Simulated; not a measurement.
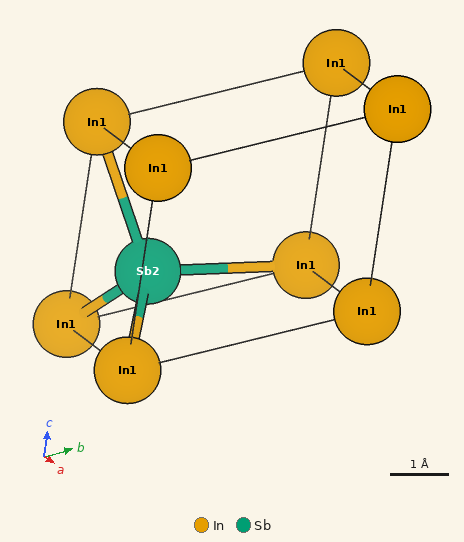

The structure as given in the input (ball-and-stick view of the reduced cell, seen slightly off an axis; atoms are numbered from 1 in the order of the input). Near neighbours in the crystal (not all of them lie inside the picture): In has 4 Sb at 2.74 to 2.83 Å; Sb has 4 In at 2.74 to 2.83 Å.

# Geometry relaxation of InSb (part 1 of 2)

- system: InSb (P1, 2 atoms in the cell)
- method: DFT PBEsol, scalar-relativistic, plane waves, PAW, no spin polarisation

The structure derives from an entry of the Crystallography Open Database. It belongs to a series of runs on one base structure; here: all atoms moved at random, sigma 0.02 A a component, cell strained at random, sigma 0.03; relaxed back. Figures and captions count atoms from 1; the log counts them from 0 in places.

The program's output:
```
Engine: dft, x86_64-unknown-linux-gnu
Pseudopotentials: kind: paw
Pseudopotential: In, paw, valence charge 13, recommended cutoff 420 eV (normal), In.paw
Pseudopotential: Sb, paw, valence charge 15, recommended cutoff 420 eV (normal), Sb.paw
Functional definition: PBEsol
  exchange = pbesol_x
  correlation = pbesol_c
Crystal: 2 atoms, lattice volume = 67.113 Å³
Basis set: ecut = 420 eV, 1319 PW (Γ), exchange–correlation on 64×64×64 points (8 copies of the dense FFT grid, shifted against one another)
Bands: 18, of which v1, the nominal top of the filled ones, is band 14 counted from 1 (13 counted from 0)
Symmetry: 1 space group operations
Space group: P1 (ITA 1), of the structure as read, at distance tolerance 4.1e-5 Å
k-points: 504 of 1000 (time reversal used)
Non-local potential: In, projectors of the file, l = 0: 2, l = 1: 2, l = 2: 2, l = 3: 2
Non-local potential: Sb, projectors of the file, l = 0: 2, l = 1: 2, l = 2: 2, l = 3: 2
PAW form: soft (Blöchl's): semilocal exchange-correlation on the pseudo side does not see the compensation charge
PAW frozen core: In, regenerated for the run's functional, and the local potential with it (the file was generated under x = pbe(κ = 0.804, μ = 0.2195149727645171), c = pbe(β = 0.06672455060314922))
PAW frozen core: Sb, regenerated for the run's functional, and the local potential with it (the file was generated under x = pbe(κ = 0.804, μ = 0.2195149727645171), c = pbe(β = 0.06672455060314922))
PAW one-centre angular grid: In, 590 points (default); XC on 64 Gauss nodes
PAW one-centre angular grid: Sb, 590 points (default); XC on 64 Gauss nodes
Initial density: superposition of atomic densities (neutral atoms: chi_scale 0, normalization atom), corrected by the library's trained network
Initial wavefunctions: pseudopotential atomic-orbital guess
Functional: x = pbesol(κ = 0.804, μ = 0.12345679012345678), c = pbesol(β = 0.046)
SCF iter   1: F=—  HF=-11933.632348 eV  |F-HF|=—  |Δ(HF+E_count)|=         —  Δρ=3.45e-3  dr2=1.25e-2  ethr=1.77e-3  ⟨swp⟩=5.5  Hψ=45593  notcnv=0
preconditioner: auto → none  [insulator: Δε(μ)=0.371 eV  Ē_g=14.000 eV  σ=0.150 eV  W_gap=0.65  n_scr=14 (ndim 8)  ℏωp=19.2 eV  f_vac=0.108  D(μ)=0.03/eV (n_scr^D=0)  ε∞_Penn≈2.9]
SCF iter   2: F=—  HF=-11933.626399 eV  |F-HF|=—  |Δ(HF+E_count)|=   5.95e-3  Δρ=1.33e-3  dr2=8.80e-4  ethr=4.46e-5  ⟨swp⟩=2.3  Hψ=16380  notcnv=0
SCF iter   3: F=—  HF=-11933.626574 eV  |F-HF|=—  |Δ(HF+E_count)|=   1.75e-4  Δρ=4.39e-4  dr2=1.24e-4  ethr=3.14e-6  ⟨swp⟩=2.0  Hψ=13609  notcnv=0
SCF iter   4: F=—  HF=-11933.626601 eV  |F-HF|=—  |Δ(HF+E_count)|=   2.71e-5  Δρ=1.80e-4  dr2=1.56e-5  ethr=4.42e-7  ⟨swp⟩=2.0  Hψ=13597  notcnv=0
SCF iter   5: F=—  HF=-11933.626622 eV  |F-HF|=—  |Δ(HF+E_count)|=   2.05e-5  Δρ=3.66e-5  dr2=6.21e-7  ethr=5.59e-8  ⟨swp⟩=3.0  Hψ=13732  notcnv=0
SCF iter   6: F=-11933.626621 eV  HF=-11933.626621 eV  |F-HF|=5.95e-9  |Δ(HF+E_count)|=   9.97e-8  Δρ=1.00e-5  dr2=4.98e-8  ethr=3.57e-10  ⟨swp⟩=11.6  Hψ=70132  notcnv=0
SCF 1 converged in 6 iterations: F = -11933.626621 eV  dr2 = 4.98e-8
  greatest PAW one-centre occupation: 0.996 electrons in one spin orbital (limit 2), on the Sb atom at site 1 (counted from 0), in its partial waves of l = 2
relax step   1: F+E_penalty+E_count = -11933.62662144 eV  Δ(F+E_penalty+E_count) = +0.000e0 eV  max|allowed force component| = 3.499e-1 eV/Å  Δτ_max = 0.0000 Å  P = +1.543 GPa  Ω = 67.113 Å³  (6 SCF iters, dr2 threshold 1.00e-7 eV, accepted)
Crystal: 2 atoms, lattice volume = 70.453 Å³
Basis set: ecut = 420 eV, 1379 PW (Γ), exchange–correlation on 64×64×64 points (8 copies of the dense FFT grid, shifted against one another)
Initial density: handed on by an earlier stage of this run
Initial wavefunctions: those handed on with the density
iter 1 solved again at ethr=1.54e-5 eV; its pass at ethr=3.10e-3 eV (dr2=4.30e-3 eV) is discarded
SCF iter   1: F=—  HF=-11933.634251 eV  |F-HF|=—  |Δ(HF+E_count)|=         —  Δρ=3.05e-3  dr2=4.38e-3  ethr=1.54e-5  ⟨swp⟩=2.0  Hψ=61206  notcnv=0
preconditioner: auto → Kerker (q_TF=auto, 2.339 Å⁻¹)  [metal: Δε(μ)=0.174 eV  Ē_g=13.827 eV  σ=0.150 eV  W_gap=0.47  n_scr=14 (ndim 8)  ℏωp=18.8 eV  f_vac=0.111  D(μ)=0.04/eV (n_scr^D=0)]
SCF iter   2: F=—  HF=-11933.633585 eV  |F-HF|=—  |Δ(HF+E_count)|=   6.66e-4  Δρ=1.66e-3  dr2=1.61e-3  ethr=1.54e-5  ⟨swp⟩=2.0  Hψ=10146  notcnv=0
SCF iter   3: F=—  HF=-11933.633527 eV  |F-HF|=—  |Δ(HF+E_count)|=   5.78e-5  Δρ=3.68e-4  dr2=2.11e-4  ethr=5.76e-6  ⟨swp⟩=2.6  Hψ=13482  notcnv=0
SCF iter   4: F=—  HF=-11933.633580 eV  |F-HF|=—  |Δ(HF+E_count)|=   5.33e-5  Δρ=1.30e-4  dr2=2.81e-5  ethr=7.53e-7  ⟨swp⟩=2.0  Hψ=10563  notcnv=0
SCF iter   5: F=—  HF=-11933.633601 eV  |F-HF|=—  |Δ(HF+E_count)|=   2.13e-5  Δρ=4.33e-5  dr2=2.16e-6  ethr=1.01e-7  ⟨swp⟩=2.0  Hψ=11089  notcnv=0
SCF iter   6: F=-11933.633604 eV  HF=-11933.633604 eV  |F-HF|=7.92e-8  |Δ(HF+E_count)|=   2.32e-6  Δρ=1.35e-5  dr2=1.95e-7  ethr=7.14e-10  ⟨swp⟩=8.4  Hψ=67215  notcnv=0
SCF 2 converged in 6 iterations: F = -11933.633604 eV  dr2 = 1.95e-7
relax step   2: F+E_penalty+E_count = -11933.63360387 eV  Δ(F+E_penalty+E_count) = -6.982e-3 eV  max|allowed force component| = 3.681e-1 eV/Å  Δτ_max = 0.0455 Å  P = -0.640 GPa  Ω = 70.453 Å³  energy of the carried Pulay correction = -6.493e-4 eV  (6 SCF iters, dr2 threshold 2.00e-7 eV, accepted)
Crystal: 2 atoms, lattice volume = 69.243 Å³
Basis set: ecut = 420 eV, 1363 PW (Γ), exchange–correlation on 64×64×64 points (8 copies of the dense FFT grid, shifted against one another)
iter 1 solved again at ethr=4.99e-6 eV; its pass at ethr=3.10e-3 eV (dr2=1.40e-3 eV) is discarded
SCF iter   1: F=—  HF=-11933.648946 eV  |F-HF|=—  |Δ(HF+E_count)|=         —  Δρ=1.83e-3  dr2=1.39e-3  ethr=4.99e-6  ⟨swp⟩=2.1  Hψ=57312  notcnv=0
preconditioner: auto → none  [insulator: Δε(μ)=0.426 eV  Ē_g=13.888 eV  σ=0.150 eV  W_gap=0.78  n_scr=14 (ndim 8)  ℏωp=18.9 eV  f_vac=0.098  D(μ)=0.04/eV (n_scr^D=0)  ε∞_Penn≈2.9]
SCF iter   2: F=—  HF=-11933.648593 eV  |F-HF|=—  |Δ(HF+E_count)|=   3.53e-4  Δρ=7.45e-4  dr2=2.23e-4  ethr=4.96e-6  ⟨swp⟩=2.2  Hψ=12848  notcnv=0
SCF iter   3: F=—  HF=-11933.648569 eV  |F-HF|=—  |Δ(HF+E_count)|=   2.35e-5  Δρ=1.55e-4  dr2=1.34e-5  ethr=7.98e-7  ⟨swp⟩=2.1  Hψ=10790  notcnv=0
SCF iter   4: F=—  HF=-11933.648567 eV  |F-HF|=—  |Δ(HF+E_count)|=   1.77e-6  Δρ=3.18e-5  dr2=3.56e-7  ethr=4.78e-8  ⟨swp⟩=2.0  Hψ=15604  notcnv=0
SCF iter   5: F=-11933.648568 eV  HF=-11933.648568 eV  |F-HF|=1.85e-9  |Δ(HF+E_count)|=   1.46e-7  Δρ=4.26e-6  dr2=1.11e-8  ethr=7.14e-10  ⟨swp⟩=10.3  Hψ=66800  notcnv=0
SCF 3 converged in 5 iterations: F = -11933.648568 eV  dr2 = 1.11e-8
relax step   3: F+E_penalty+E_count = -11933.64856752 eV  Δ(F+E_penalty+E_count) = -1.496e-2 eV  max|allowed force component| = 3.860e-3 eV/Å  Δτ_max = 0.0329 Å  P = +0.016 GPa  Ω = 69.243 Å³  energy of the carried Pulay correction = -4.177e-4 eV  (5 SCF iters, dr2 threshold 2.00e-7 eV, accepted)
Initial wavefunctions: pseudopotential atomic-orbital guess (no wavefunctions were taken with the density)
iter 1 solved again at ethr=5.08e-7 eV; its pass at ethr=3.10e-3 eV (dr2=1.42e-4 eV) is discarded
SCF iter   1: F=—  HF=-11933.648954 eV  |F-HF|=—  |Δ(HF+E_count)|=         —  Δρ=4.44e-5  dr2=2.59e-7  ethr=5.08e-7  ⟨swp⟩=3.0  Hψ=69143  notcnv=0
preconditioner: auto → none  [insulator: Δε(μ)=0.418 eV  Ē_g=13.887 eV  σ=0.150 eV  W_gap=0.77  n_scr=14 (ndim 8)  ℏωp=18.9 eV  f_vac=0.101  D(μ)=0.03/eV (n_scr^D=0)  ε∞_Penn≈2.9]
SCF iter   2: F=—  HF=-11933.648955 eV  |F-HF|=—  |Δ(HF+E_count)|=   1.33e-6  Δρ=1.92e-5  dr2=5.43e-8  ethr=9.23e-10  ⟨swp⟩=2.5  Hψ=16710  notcnv=0
SCF iter   3: F=—  HF=-11933.648955 eV  |F-HF|=—  |Δ(HF+E_count)|=   1.32e-7  Δρ=6.80e-6  dr2=9.56e-9  ethr=1.94e-10  ⟨swp⟩=2.7  Hψ=15099  notcnv=0
SCF iter   4: F=—  HF=-11933.648955 eV  |F-HF|=—  |Δ(HF+E_count)|=   1.54e-8  Δρ=1.37e-6  dr2=2.52e-10  ethr=3.41e-11  ⟨swp⟩=2.0  Hψ=13609  notcnv=0
SCF iter   5: F=-11933.648955 eV  HF=-11933.648955 eV  |F-HF|=1.27e-11  |Δ(HF+E_count)|=  8.77e-10  Δρ=2.26e-7  dr2=1.20e-11  ethr=1.00e-12  ⟨swp⟩=7.3  Hψ=47535  notcnv=0
SCF 4 converged in 5 iterations: F = -11933.648955 eV  dr2 = 1.20e-11
relax step   4: F+E_penalty+E_count = -11933.64895507 eV  Δ(F+E_penalty+E_count) = -3.876e-4 eV  max|allowed force component| = 3.885e-3 eV/Å  Δτ_max = 0.0000 Å  P = +0.012 GPa  Ω = 69.243 Å³  stress off target by 8.83e-2 GPa  SCF on the basis re-selected at this cell (its energy is not comparable with the rows above)  (5 SCF iters)
```

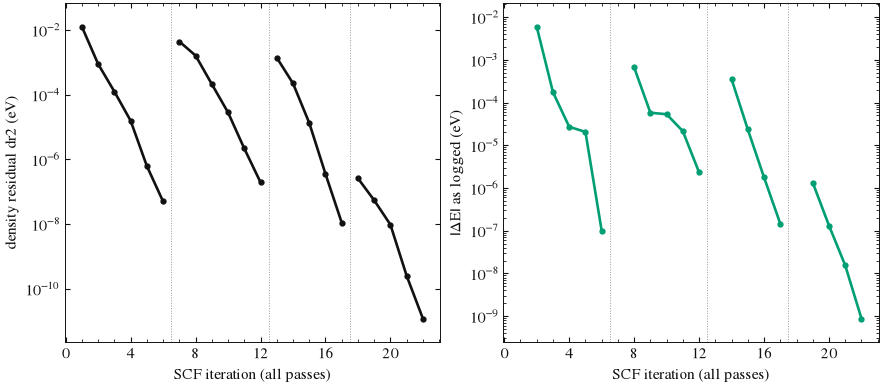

Convergence of the self-consistent field: density residual dr2 and size of the energy change against the SCF iteration. The dotted lines part the SCF passes of the relaxation: geometry steps, rejected trials and re-solves on a re-selected basis. The passes take 6, 6, 5 and 5 iterations.

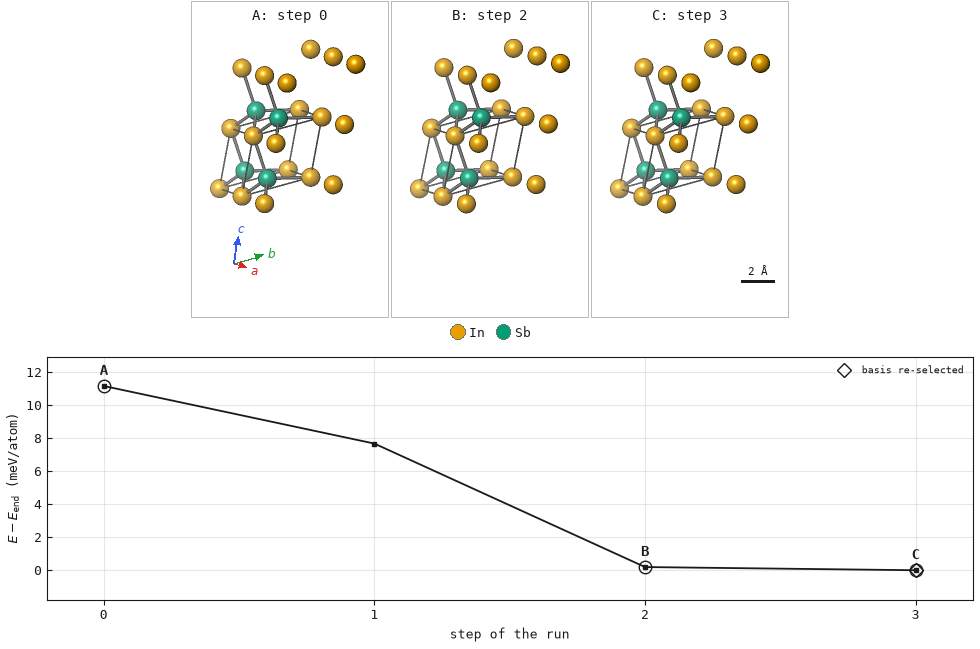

Frames of the relaxation (ball-and-stick view of the reduced cell, repeated 2 × 1 × 2, seen slightly off an axis) above the curves, on which the letters mark them (the first geometry is step 0 here and step 1 in the log).

The PBEsol cell relaxation behind this (2 atoms in its input) needed 4.5 min of wall time on one thread of Intel Xeon Platinum 8259CL (Skylake/Cascade Lake), with a peak memory of 0.98 GiB. Command: `dft run input.yaml --threads 1 --pin off --max-ram 2560MiB --backend cpu --events-out ev --progress --plain --runs-dir out`. The host was shared with other jobs. The program was a development build.
